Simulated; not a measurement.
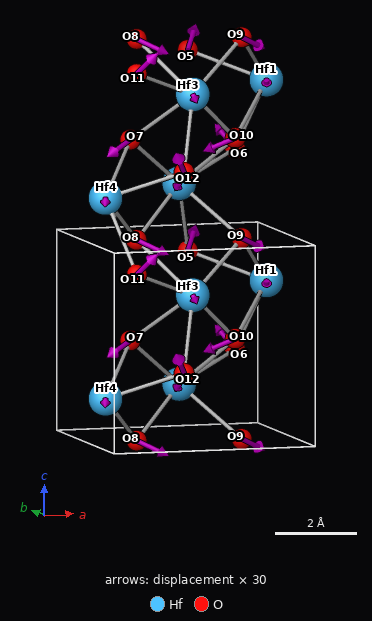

A relaxation of solid HfO₂ (set up in Pca2_1). The starting structure is drawn; purple arrows show the displacements (the part carried along by the change of the cell is left out), 30 times their true length.

A ball-and-stick model of the cell of the calculation, repeated 1 × 1 × 2 with one cell outlined, seen slightly off an axis.

The run lets cell and atoms move.

Level of theory: Kohn-Sham DFT of a periodic cell, PBE, built-in PAW.

Input
```yaml
crystal:
  lattice:
    - [5.21946336, 0.0, 0.0]
    - [0.0, 5.00476369, 0.0]
    - [0.0, 0.0, 5.03268505]
  atoms:
    - { symbol: Hf, position: [0.966994, 0.73252082, 0.74144035] }
    - { symbol: Hf, position: [0.533006, 0.73252082, 0.24144035] }
    - { symbol: Hf, position: [0.466994, 0.26747918, 0.74144035] }
    - { symbol: Hf, position: [0.033006, 0.26747918, 0.24144035] }
    - { symbol: O, position: [0.63212745, 0.9286454, 0.87926726] }
    - { symbol: O, position: [0.86787255, 0.9286454, 0.37926726] }
    - { symbol: O, position: [0.23394852, 0.53988305, 0.49229239] }
    - { symbol: O, position: [0.26605148, 0.53988305, 0.99229239] }
    - { symbol: O, position: [0.76605148, 0.46011695, 0.99229239] }
    - { symbol: O, position: [0.73394852, 0.46011695, 0.49229239] }
    - { symbol: O, position: [0.13212745, 0.0713546, 0.87926726] }
    - { symbol: O, position: [0.36787255, 0.0713546, 0.37926726] }
hamiltonian:
  xc: pbe
  pseudopotentials: { kind: paw }
kpoints:
  mp_grid: { grid: [4, 5, 4] }
scf:
  occupations: { method: fermi_dirac, width: 0.05 }
output:
  forces: true
  stress: true
  eigenvalues: true
relax:
  f_tol: 0.01
  max_steps: 40
  cell: { stress_tol: 0.05 }
```

Launched with:
```bash
dft run input.yaml --threads 4 --pin off --max-ram 11264MiB --backend cpu --events-out ev --progress --plain --runs-dir out
```

Question: Which element moves most?

Answer: Oxygen: up to 0.031 Å, against 0.010 Å for hafnium.

Question: Describe the change and its energy.

Answer: The largest moves relative to the cell, 0.031 Å, are those of O atoms. By element the largest moves are O 0.031 Å, Hf 0.010 Å. The drawn cell changes as follows: a 5.219 → 5.294 Å (+1.4 %), b 5.005 → 5.069 Å (+1.3 %), c 5.033 → 5.101 Å (+1.4 %); the volume changes by +4.1 %. Among the contacts that change: Hf–Hf 3.497 → 3.552 Å, Hf–Hf 3.445 → 3.498 Å, Hf–O 2.227 → 2.279 Å, Hf–Hf 3.386 → 3.436 Å. The space group stays Pca2_1 (No. 29). The energy falls by 0.154 eV per cell of the calculation in 6 accepted moves (9 points after the start). The largest force component goes from 0.09 to 0.0018 eV/Å. The pressure goes from 9.76 to 0.02 GPa. The line search rejected the trial step at point 3 of the run, counted from 0. The SCF was repeated twice at an unchanged geometry on a basis and grid sized afresh for the cell, which shifted the energy by 31.7 meV per cell of the calculation at most.

Cost: the PBE cell relaxation behind this (12 atoms in its input) took 2.1 min of wall time on 4 threads of Arm Neoverse V1, with a peak memory of 0.73 GiB. The host was shared, and the program was a development build.
